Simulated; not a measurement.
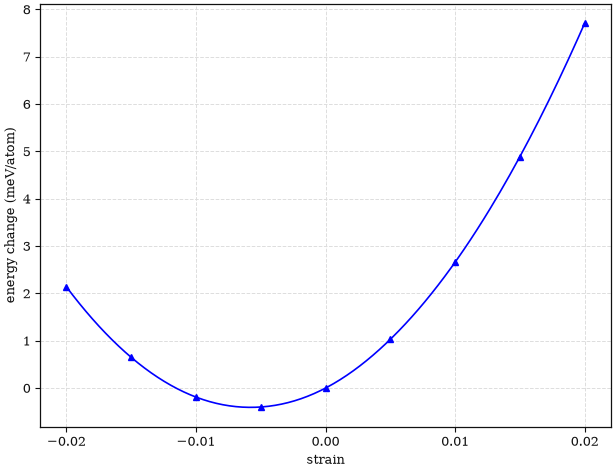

The figure shows the energy change against strain.

Computed with an electronic-structure code: homogeneous strain of a crystal along one Voigt pattern with engineering shear, fractional coordinates fixed, by plane-wave density functional theory with PAW datasets, free energies less that of the undisturbed cell; scalar-relativistic. Level: PBEsol, no spin polarisation.

For which of these solids was it computed?
A. Rb, I4/mmm (No. 139), 95.4 Å³/atom, strain pattern [0, 0, 0, 0, 0, 1]
B. Se, Im-3m (No. 229), 19.8 Å³/atom, strain pattern [1, 1, 0, 0, 0, 0]
C. BP, F-43m (No. 216), 11.7 Å³/atom, strain pattern [0, 1, 0, 0, 0, 0]

C, BP: energy change from −0.40 meV/atom to 7.71 meV/atom. The others give: Rb, energy change from 0.00 meV/atom to 0.83 meV/atom; Se, energy change from 0 meV/atom to 233 meV/atom.

For BP, limits of the calculation: reference crystal is not relaxed.

For Rb, limits of the calculation: reference crystal is not relaxed.

For Se, limits of the calculation: reference crystal is not relaxed.

Run times: 19 of the runs behind this (PBEsol single point) took 1.4 to 15 s of wall time each (median 3.8 s), on one thread (processor not recorded). Launch command: `dft run input.yaml --threads 1 --pin off --max-ram 1228MiB --backend cpu --events-out ev --progress --plain --runs-dir out`. The program was a development build.
